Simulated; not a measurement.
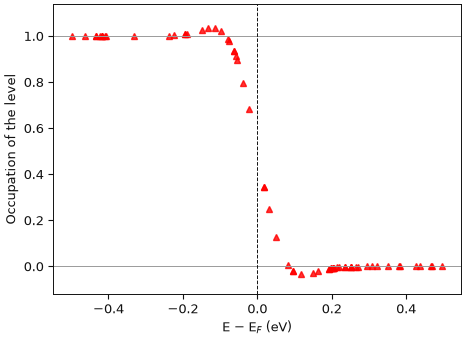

Occupations of the one-electron levels of the k mesh against their energy, from a run on LiPt7, space group Fm-3m (No. 225), 8 atoms in the cell, with the program.

> Which smearing scheme was used (Fermi-Dirac, Gaussian, Methfessel-Paxton or cold), and about what width?

Methfessel-Paxton smearing with a width of 0.1 eV. The occupations overshoot on both sides, up to 1.034 below the Fermi level and down to −0.035 above it; for the first-order scheme these extremes (±0.035) lie 1.22 widths, here 0.12 eV, from the Fermi level.

Run time: the run behind this (8 atoms in its input) took 4.5 s of wall time on one thread of Intel Xeon 6975P-C (Granite Rapids). The host was shared with other jobs. The program was a development build.
